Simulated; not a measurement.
```yaml
crystal:
  lattice:
    - [4.13428, 0.00000, 0.00000]
    - [0.00000, 4.13428, 0.00000]
    - [0.00000, 0.00000, 4.13428]
  atoms:
    - { symbol: Mo, position: [0.00000, 0.00000, 0.00000] }
    - { symbol: Sr, position: [0.50000, 0.50000, 0.50000] }
    - { symbol: O, position: [0.00000, 0.00000, 0.50000] }
    - { symbol: O, position: [0.00000, 0.50000, 0.00000] }
    - { symbol: O, position: [0.50000, 0.00000, 0.00000] }
```

Space group Pm-3m; a structure from a database of computed crystals, not necessarily the ambient phase; computed pressure about −15 GPa in this cell.

Computed with Kohn-Sham DFT of a periodic cell, PBE, built-in PAW.

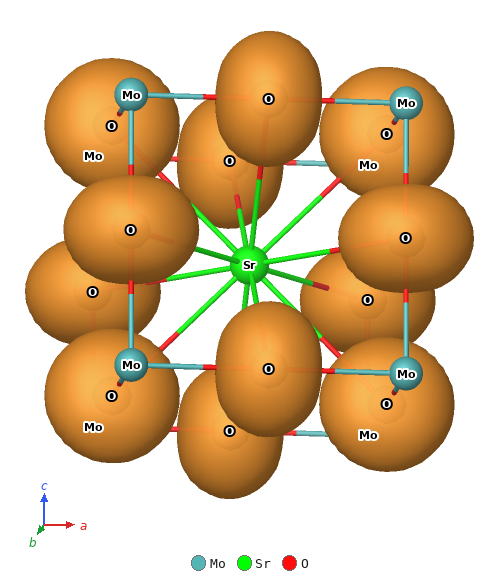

SrMoO$_{3}$. Isosurface of the electron localisation function at 0.6 (orange), seen at an oblique angle. Only the valence region is drawn (cores and ρ < 0.01 e/Å³ removed). Sticks mark near contacts.

Where are the electrons localised?

At this value the surface marks out three regions wrapped around O (the valence shell of each), counted in one cell of 5 atoms. Regions shared between cells count once.

Values along the shortest contacts:
Mo–O (2.07 Å): the ELF peaks at about 0.80 in the valence shell of O, 0.6 Å from its nucleus, and is about 0.15 at the midpoint (no shared electron pair shows on this line). Sr–O (2.92 Å): the ELF is about 0.05 at the midpoint; no shared electron pair shows on this line.

Does the calculation make it a metal, or give it a gap?

It has no gap at the Fermi level in this calculation; for some compounds with open d or f shells that is a failure of the functional, or of the magnetic order tried, and not a property.

Timing: the PBE single point behind this (5 atoms in its input) took 2.5 s (wall time) on 2 threads of Intel Xeon at 2.7 GHz, with a peak memory of 0.38 GiB. The command was `dft run input.yaml --threads 2 --pin off --max-ram 5120MiB --backend cpu --events-out ev --progress --plain --runs-dir out`. The host was shared, and the program was a development build.
